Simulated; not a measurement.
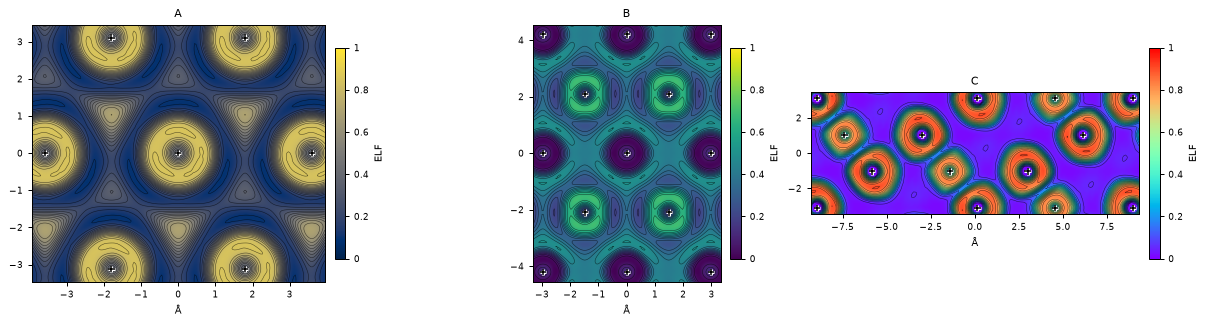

The electron localisation function of 3 systems, each on a plane through atoms (crosses mark nuclei in the plane).

All numbers below come from DFT, PBEsol, PAW with the program's default frozen-core files, scalar-relativistic; relaxation of cell and atoms.

System 1: AlRu, the (101) plane of the conventional cell. Space group Pm-3m; computed without spin polarisation.

```
Al Ru
1.0
     2.97225    0.00000    0.00000
     0.00000    2.97225    0.00000
     0.00000    0.00000    2.97225
Al Ru
1 1
Direct
  0.00000 0.00000 0.00000
  0.50000 0.50000 0.50000
```

System 2: Cs2O, the (110) plane of the conventional cell. Space group R-3m; computed pressure about 15 GPa in this cell.

```xyz
9
Lattice="3.5931 0.0000 0.0000 -1.7965 3.1117 0.0000 0.0000 0.0000 17.9354" Properties=species:S:1:pos:R:3 pbc="T T T"
Cs    0.0000    0.0000    4.4099
Cs    1.7965    1.0372   10.3883
Cs    0.0000    2.0745   16.3667
Cs    1.7965    1.0372    1.5686
Cs    0.0000    2.0745    7.5470
Cs    0.0000    0.0000   13.5254
O     0.0000    0.0000    0.0000
O     1.7965    1.0372    5.9784
O     0.0000    2.0745   11.9570
```

System 3: Y, the (001) plane of the conventional cell. Space group P6₃/mmc.

```
Y
1.0
     3.59628    0.00000    0.00000
    -1.79814    3.11447    0.00000
     0.00000    0.00000    5.59536
Y
2
Cartesian
  0.0000 2.0763 1.3988
  1.7982 1.0381 4.1965
```

**Match each panel to its system.**

Panel A is system 3, Y: the plane holds Y. Y–Y (3.60 Å): the ELF is about 0.25 at the midpoint; no localised pair shows between them. Panel B is system 1, AlRu: the plane holds Al and Ru. Al–Ru (2.57 Å): the ELF is about 0.40 at the midpoint. Panel C is system 2, Cs2O: the plane holds Cs and O. Cs–O (2.60 Å): the ELF is about 0.20 at the midpoint; a closed-shell, largely ionic contact.

Cost: 3 timed runs behind this (PBEsol relaxation; inputs of 2 to 3 atoms) took 7.8 to 35 s of wall time each, on one thread of Arm Neoverse V1 or Intel Xeon Platinum 8488C (Sapphire Rapids). Launch command: `dft run input.yaml --threads 1 --pin off --max-ram 3072MiB --backend cpu --events-out ev --progress --plain --runs-dir out`. The hosts were shared, and the program was a development build.
